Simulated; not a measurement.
System: LaSF, space group P4/nmm (No. 129), 6 atoms in the cell, relaxed with r2SCAN.

```xyz
6
Lattice="4.0542 0.0000 0.0000 0.0000 4.0542 0.0000 0.0000 0.0000 6.9716" Properties=species:S:1:pos:R:3 pbc="T T T"
La    2.0271    0.0000    1.6030
La    0.0000    2.0271    5.3686
S     2.0271    0.0000    4.5429
S     0.0000    2.0271    2.4286
F     0.0000    0.0000    0.0000
F     2.0271    2.0271    0.0000
```

PBE, built-in PAW set, no spin polarisation, no spin-orbit coupling, 6×6×4 k mesh, 420 eV cutoff.

What does the calculation give for the electronic structure?

There is a gap; over the k points computed it is 1.49 eV (direct to within 0.02 eV). Within the window shown, the tallest peak of the filled states lies 5.2 eV under the valence-band top, at about 9.9 states per eV and cell.

Semilocal functionals put the empty 4f levels of La too low. LDA, GGA and most meta-GGA functionals understate gaps.

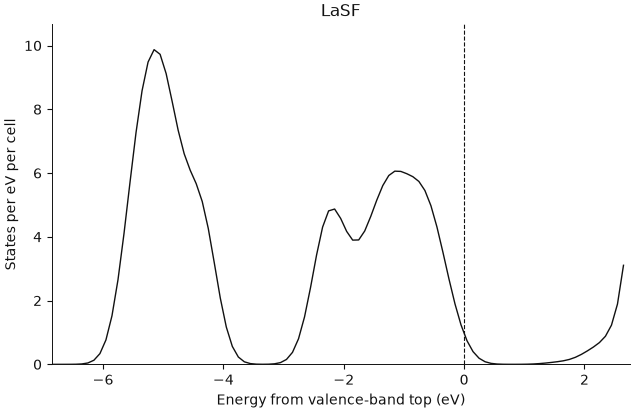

Density of states. Energies are counted from the top of the valence band. The DOS curve is built from the levels of the k mesh with Gaussians 0.55 eV wide, which also blur the band edges; ripples of that width can come from the mesh.

The PBE band structure behind this (6 atoms in its input) took 5.9 s of wall time on 2 threads of AMD EPYC 7R13 (Zen 3). The command was `dft run input.yaml --threads 2 --pin off --max-ram 20275MiB --backend cpu --events-out ev --progress --plain --runs-dir out`. The host was shared with other jobs. The program was a development build.
